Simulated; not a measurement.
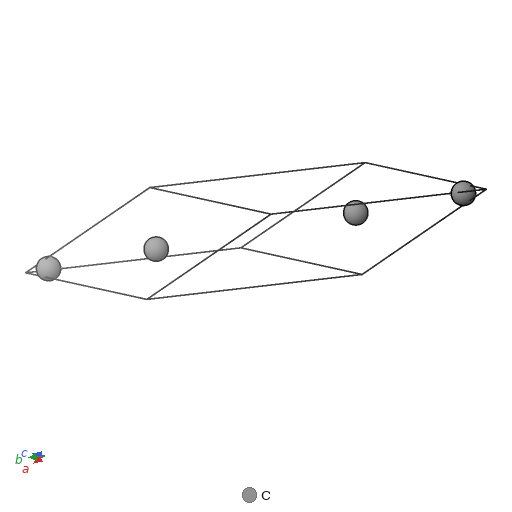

System: C, space group R-3m (No. 166). The picture shows the cell.

Starting cell:
```
CELL_PARAMETERS angstrom
1.22245 0.70578 11.09725
-1.22245 0.70578 11.09725
0.00000 -1.41156 11.09725
ATOMIC_POSITIONS crystal
C 0.04985 0.04985 0.04985
C 0.95015 0.95015 0.95015
C 0.28347 0.28347 0.28347
C 0.71653 0.71653 0.71653
```

Computed with an electronic-structure code: one atom of a crystal moved along a line, all else fixed, by plane-wave density functional theory with PAW datasets, free energies less that of the undisturbed cell; scalar-relativistic. Level: LDA, no spin polarisation.

wave cutoff 420 eV; k mesh 24×24×24; occupations Gaussian; smearing width 0.15 eV; k shift (0, 0, 0) (mesh steps); start relaxed; moved atom 3; direction (0, 0, 1) (Cartesian unit vector).

Describe the result: the energy change and force along the direction (sum over moved atoms) against displacement. The displacement takes the values −0.4500, −0.2250, 0.0000, 0.3375 Å.

The energy rises on both sides of the starting structure, which is therefore a minimum along this path. The energy change is 1.82 eV/cell at displacement −0.4500 Å and 1.02 eV/cell at 0.3375 Å; the lowest computed point is at displacement 0.0000 Å (0.00 eV/cell), and no other minimum shows. The force along the direction (sum over moved atoms) falls from 8.1 eV/Å at displacement −0.4500 Å to −6.1 eV/Å at 0.3375 Å, and changes sign near 0.00 Å.

```
displacement (Å)  energy change (eV/cell)  force along the direction (sum over moved atoms) (eV/Å)
         -0.4500                     1.82                                                      8.1
         -0.2250                     0.45                                                      4.0
          0.0000                     0.00                                                      0.0
          0.3375                     1.02                                                     -6.1
```

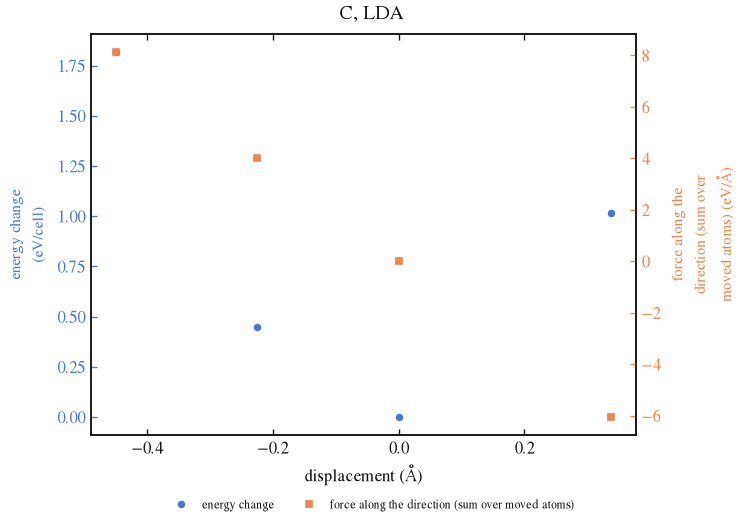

Cost: 4 of the runs behind this (LDA single point; inputs of 4 atoms) needed 51 to 92 s of wall time each, on one thread of Arm Neoverse V2. Launch command: `dft run input.yaml --threads 1 --pin off --max-ram 2560MiB --backend cpu --events-out ev --progress --plain --runs-dir out`. The hosts were shared with other jobs. The program was a development build.
